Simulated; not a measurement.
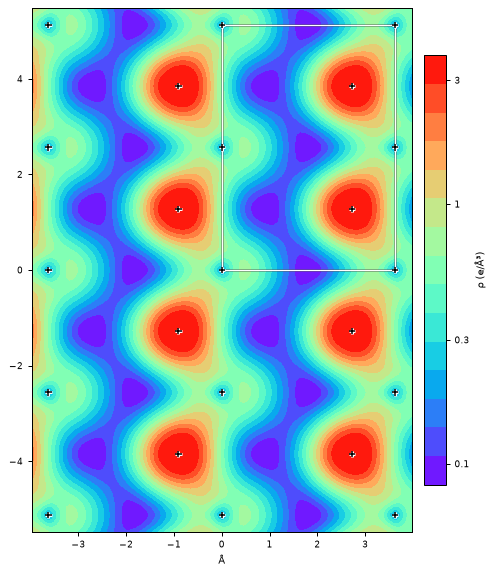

The valence charge density (pseudo) on a plane through atoms (crosses mark nuclei in the plane).

These are results of DFT PBE, scalar-relativistic, plane waves, PAW, not measurements.

Candidates:
A. BN, a = 3.62 Å, b = 3.62 Å, c = 3.62 Å, α = 90.00°, β = 90.00°, γ = 90.00°. Space group F-43m.
B. ZnIn₁₅P₁₆ (cell with a defect), a = 10.32 Å, b = 10.32 Å, c = 10.32 Å, α = 109.47°, β = 109.47°, γ = 109.47°. Spin-polarised.

> Which candidate gave the map?

Candidate A: BN on the (101) plane of the conventional cell, which holds B and N. B–N (1.57 Å): ρ is about 1.4 e/Å³ halfway.

Of two timed runs behind this (inputs of 2 to 32 atoms), the shorter needed 7.4 s of wall time and the longer 5.6 min, on 4 to 8 threads of Intel Xeon at 2.1 GHz (Emerald Rapids). The hosts were shared, and the program was a development build.
